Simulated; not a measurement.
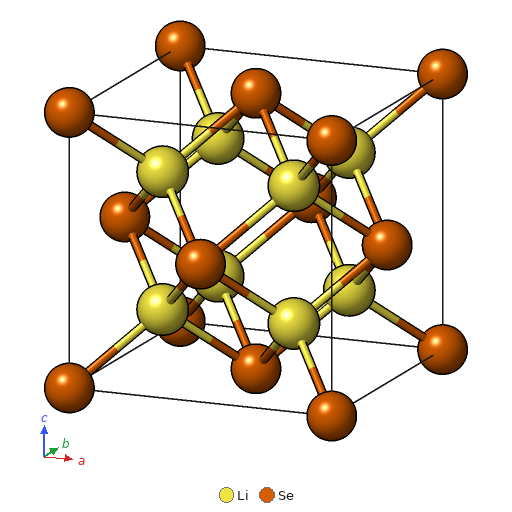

System: Li₂Se, space group Fm-3m (No. 225). The picture shows the conventional cell.

The given structure:
```
CELL_PARAMETERS angstrom
0.00000 2.97303 2.97303
2.97303 0.00000 2.97303
2.97303 2.97303 0.00000
ATOMIC_POSITIONS crystal
Li 0.25000 0.25000 0.25000
Li 0.75000 0.75000 0.75000
Se 0.00000 0.00000 0.00000
```

How it was computed, with an electronic-structure code: plane-wave density functional theory, PAW datasets, Gaussian smearing 0.05 eV: harmonic lattice thermodynamics at fixed volume from displacements in the supercell given; kB is Boltzmann's constant. Level: PBEsol, no spin polarisation.

- PAW set: soft_2
- wave cutoff: 420 eV
- symmetry use: detected
- k mesh of unit cell: 8×8×8
- supercell: (2, 2, 2)

What does the calculation give for the phonon free energy and phonon entropy against temperature? The temperature takes the values 100, 200, 300, 400, 500, 600, 700, 800, 900, 1000 K.

The phonon free energy falls from 44 meV/atom at temperature 100 K to −295 meV/atom at 1000 K. The phonon entropy rises from 0.817 kB/atom at temperature 100 K to 6.460 kB/atom at 1000 K. The zero point phonon energy is 47 meV/atom.

```csv
temperature (K),phonon free energy (meV/atom),phonon entropy (kB/atom)
100,44,0.817
200,32,2.044
300,10,3.035
400,-20,3.811
500,-55,4.438
600,-96,4.962
700,-141,5.410
800,-189,5.802
900,-240,6.149
1000,-295,6.460
```

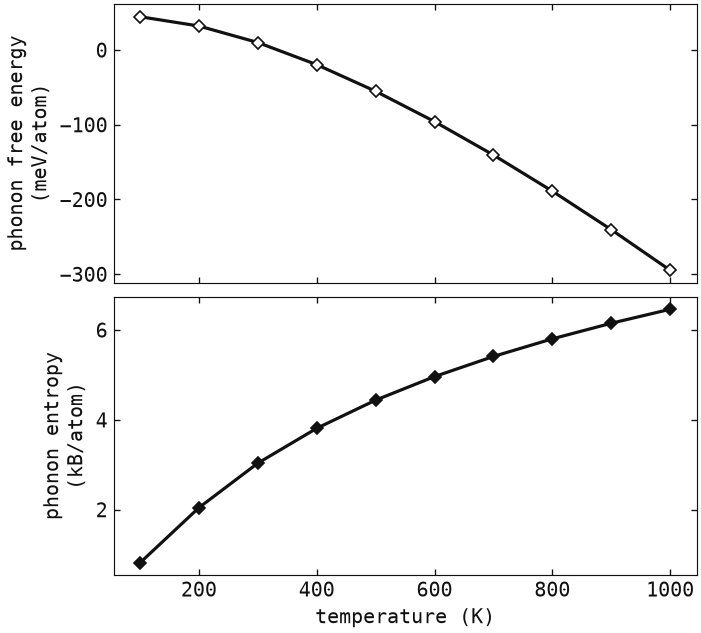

Run time: the PBEsol phonon run behind this took 1.7 min of wall time on 4 threads of Intel Xeon at 2.5 GHz (Skylake/Cascade Lake), with a peak memory of 1.6 GiB. Command: `dft run input.yaml --threads 4 --pin off --max-ram 7168MiB --backend cpu --events-out ev --progress --plain --runs-dir out`. The host was shared, and the program was a development build.
